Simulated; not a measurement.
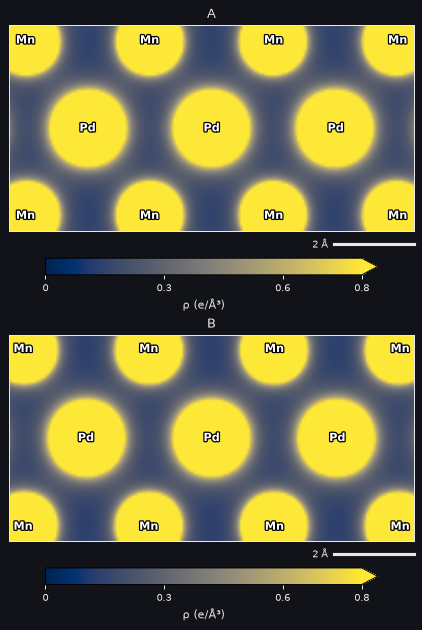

MnPd. The valence pseudo-density of two cells that differ in size, on the (101) plane of each (indices in the axes of the calculation cell), at one length scale and on one colour scale: B has 15.6 Å³ an atom and A 15.0.

Level of theory: Kohn-Sham DFT of a periodic cell, PBE, built-in PAW.

Core electrons are frozen (PAW), and the valence fields are smoothed inside the atomic spheres.

The larger cell:

```xyz
2
Lattice="3.1511 0.0000 0.0000 0.0000 3.1511 0.0000 0.0000 0.0000 3.1511" Properties=species:S:1:pos:R:3 pbc="T T T"
Pd    1.5755    1.5755    1.5755
Mn    0.0000    0.0000    0.0000
```

The smaller cell: a = 3.110 Å, b = 3.110 Å, c = 3.110 Å, α = 90.00°, β = 90.00°, γ = 90.00°.

What does the compression do to the bonding and the properties?

From the larger cell to the smaller, Mn–Pd goes from 2.73 to 2.69 Å, and the density at its midpoint from 0.27 to 0.28 e/Å³; the pressure goes from −3.5 to 1.2 GPa.

Of two timed runs behind this (PBE single point; inputs of 2 atoms), the shorter took 3.7 s of wall time and the longer 5.2 s, on 2 threads of Intel Xeon at 2.7 GHz. The hosts were shared, and the program was a development build.
